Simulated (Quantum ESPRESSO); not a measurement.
# Energy of Al$_{2}$Ru along an even scaling of the cell

System: Al$_{2}$Ru (3 atoms in the cell).
Method: Kohn-Sham DFT of a periodic cell, PBEsol, GBRV 1.5 PBEsol, no spin polarisation (Quantum ESPRESSO 7.5).

The 7 runs differ only in the geometry, by an even scaling of the cell at fixed fractional positions. The structure derives from a Materials Project entry.

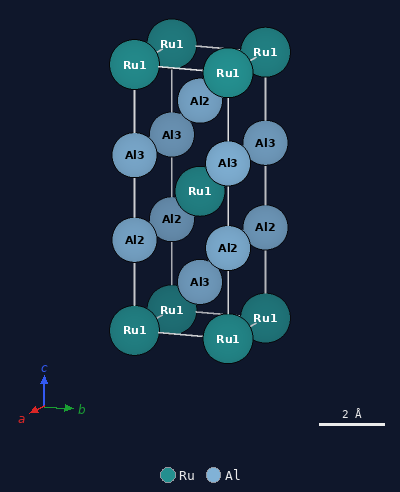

Figure 1. The structure of run 4 (spheres-only view of the cell 2 times as large as that of the calculation, set on its symmetry axes, seen slightly off an axis; atoms are numbered from 1 in the order of the input). An atom can appear more than once, as a periodic image.

### Input file of run 4
```
&CONTROL
  calculation = 'scf'
  prefix = 'pwscf'
  outdir = './tmp'
  pseudo_dir = './pseudo'
  tprnfor = .true.
  tstress = .true.
  disk_io = 'low'
/
&SYSTEM
  ibrav = 0
  celldm(1) = 8
  nat = 3
  ntyp = 2
  ecutwfc = 45
  ecutrho = 360
  nbnd = 18
  occupations = 'smearing'
  smearing = 'fd'
  degauss = 0.00367493
/
&ELECTRONS
  conv_thr = 6d-10
  electron_maxstep = 120
  mixing_beta = 0.5
/
ATOMIC_SPECIES
Ru   101.0700 ru_pbesol_v1.2.uspp.F.UPF
Al    26.9815 al_pbesol_v1.uspp.F.UPF
CELL_PARAMETERS alat
 -0.3685961875931   0.3685961875931   0.9972570395643
  0.3685961875931  -0.3685961875931   0.9972570395643
  0.3685961875931   0.3685961875931  -0.9972570395643
ATOMIC_POSITIONS crystal
Ru     0.0000000000    0.0000000000    0.0000000000
Al     0.3407978100    0.3407978100    0.0000000000
Al     0.6592021900    0.6592021900    0.0000000000
K_POINTS automatic
12 12 12 0 0 0
```

### File pp_density.in of run 4
```
&INPUTPP
  prefix = 'pwscf'
  outdir = './tmp'
  filplot = 'density.dat'
  plot_num = 0
/
&PLOT
  nfile = 1
  filepp(1) = 'density.dat'
  iflag = 3
  output_format = 6
  fileout = 'density.cube'
/
```

### File pp_potential.in of run 4
```
&INPUTPP
  prefix = 'pwscf'
  outdir = './tmp'
  filplot = 'potential.dat'
  plot_num = 11
/
&PLOT
  nfile = 1
  filepp(1) = 'potential.dat'
  iflag = 3
  output_format = 6
  fileout = 'potential.cube'
/
```

Command:
```bash
OMP_NUM_THREADS=1 mpirun -n 2 pw.x -nk 2 -in pw.in > pw.out
OMP_NUM_THREADS=1 mpirun -n 1 pp.x -in pp_density.in > pp_density.out
OMP_NUM_THREADS=1 mpirun -n 1 pp.x -in pp_potential.in > pp_potential.out
```

Lattice vectors (Å) and fractional positions of run 4:
```
  -1.560422    1.560422    4.221806
   1.560422   -1.560422    4.221806
   1.560422    1.560422   -4.221806
Ru  0.000000  0.000000  0.000000
Al  0.340798  0.340798 -0.000000
Al  0.659202  0.659202  0.000000
```

Run 2 has the same physical settings and fractional positions; its lattice vectors (Å) are:
```
  -1.539332    1.539332    4.164747
   1.539332   -1.539332    4.164747
   1.539332    1.539332   -4.164747
```

### Results, with one run withheld

```csv
run,volume per atom (Å³),"free energy per atom, from the lowest run given (meV)",pressure (GPa)
1,12.884,28.20,12.20
2,13.158,?,?
3,13.432,2.25,3.23
4,13.706,0.00,−0.59
5,13.980,3.93,−4.01
6,14.255,13.42,−7.09
7,14.529,27.89,−9.84
```

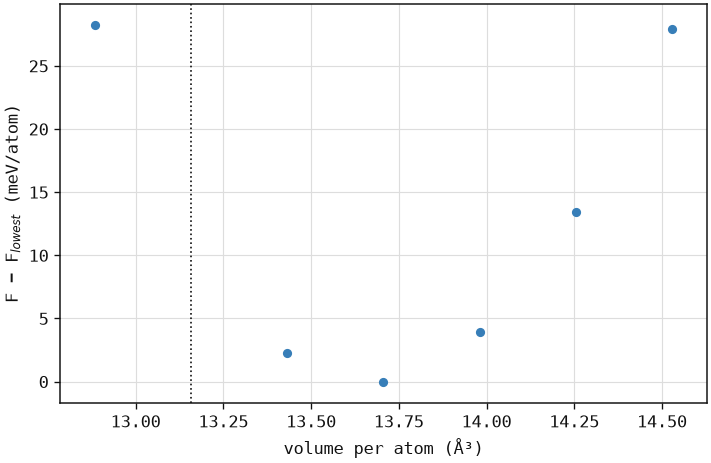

Figure 2. Free energy per atom of the runs given; the dotted line marks run 2.

Estimate the energy of run 2 from the others.

A cubic polynomial in V^(−2/3) (the Birch–Murnaghan form), fitted to the 6 runs given, misses them by at most 0.01 meV per atom. With x = V^(−2/3) − 0.17398 Å⁻², it reads F = 0.47837 − 1122.6 x + 5.7126e+05 x² + 6.5699e+05 x³ (meV per atom). At run 2 it gives 11.39 meV per atom, and the run itself gives 11.39. The slope of the fit gives a pressure −dF/dV of 7.50 GPa there, and the run prints 7.47 GPa. The fit has its minimum at 13.664 Å³ per atom, where V d²F/dV² gives 183 GPa. Cell shape and fractional positions are held, so this is the stiffness under even scaling; the relaxed bulk modulus wasn't computed.

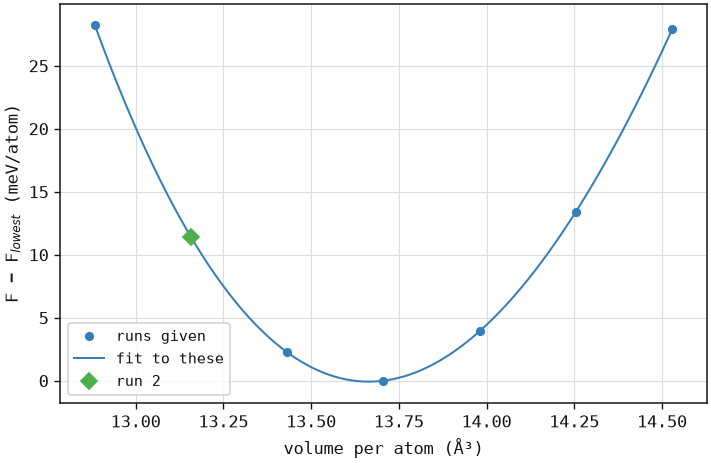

Figure 3. The fit and the withheld run.

### Some lines of the output (run 2)
```
[...]
     total energy              =    -206.61589933 Ry
     total energy              =    -207.09521252 Ry
     total energy              =    -207.71409981 Ry
     total energy              =    -207.71680754 Ry
     total energy              =    -207.71698703 Ry
     total energy              =    -207.71699793 Ry
     total energy              =    -207.71699971 Ry
     total energy              =    -207.71699979 Ry
     total energy              =    -207.71699980 Ry
     the Fermi energy is    14.7530 ev
!    total energy              =    -207.71699980 Ry
     The total energy is F=E-TS. E is the sum of the following terms:
     Computing stress (Cartesian axis) and pressure
          total   stress  (Ry/bohr**3)                   (kbar)     P=       74.71
```

Notes on the run: negative rho.

Time and hardware: 7 timed runs behind this (PBEsol single point; inputs of 3 atoms) took 48 to 53 s of wall time each (median 51 s), on 2 MPI ranks of Arm Neoverse V2. The hosts were shared with other jobs.
